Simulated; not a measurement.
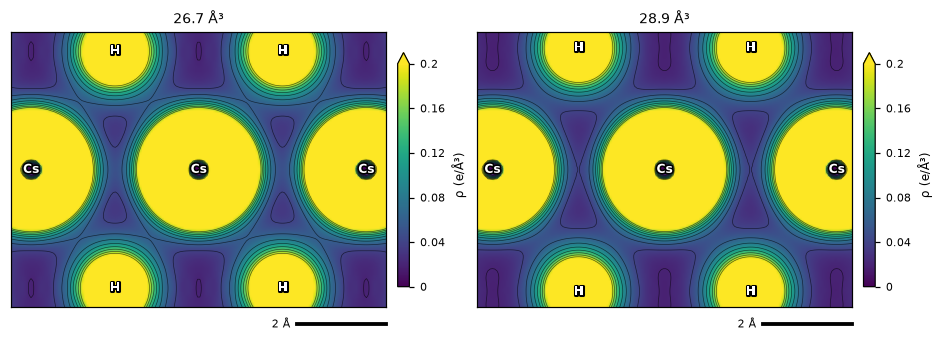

CsH. The valence charge density (pseudo) of cells scaled evenly to different volumes (given per atom above each panel), on the (101) plane of each (indices in the axes of the cell below), at one length scale and on one colour scale.

A structure from a database of computed crystals, not necessarily the ambient phase.

These are results of Kohn-Sham DFT of a periodic cell, PBE, built-in PAW, not measurements.

The density is the valence pseudo-density of a PAW calculation; it isn't the true density close to the nuclei.

The largest cell:

```
Cs H
1.0
     3.86866    0.00000    0.00000
     0.00000    3.86866    0.00000
     0.00000    0.00000    3.86866
Cs H
1 1
Direct
  0.00000 0.00000 0.00000
  0.50000 0.50000 0.50000
```

| volume (Å³/atom) | Cs–H contact in the plane (Å) | ρ at its midpoint (e/Å³) | pressure (GPa) | gap on the mesh (eV) | 
| --- | --- | --- | --- | --- |
| 26.72 | 3.262 | 0.084 | 1.0 | 3.19 | 
| 28.39 | 3.329 | ? | ? | ? | 
| 28.95 | 3.350 | 0.071 | −0.1 | 2.97 | 

Q: What values belong in the row with question marks?

A: Over the known rows ln ρ falls by 1.91 per Å of Cs–H distance (the line through the two), which gives 0.074 e/Å³ at 3.329 Å; the calculation gives 0.074 e/Å³. For the pressure, a straight line in volume between the neighbouring rows gives 0.2 GPa; the calculation gives 0.1. For the gap on the mesh, a straight line in volume between the neighbouring rows gives 3.03 eV; the calculation gives 3.02.

Timing: 3 timed runs behind this (PBE single point; inputs of 2 atoms) took 1.1 to 1.2 s of wall time each, on one thread of Intel Xeon at 2.3 GHz. Launch command: `dft run input.yaml --threads 1 --pin off --max-ram 3584MiB --backend cpu --events-out ev --progress --plain --runs-dir out`. The hosts were shared with other jobs. The program was a development build.
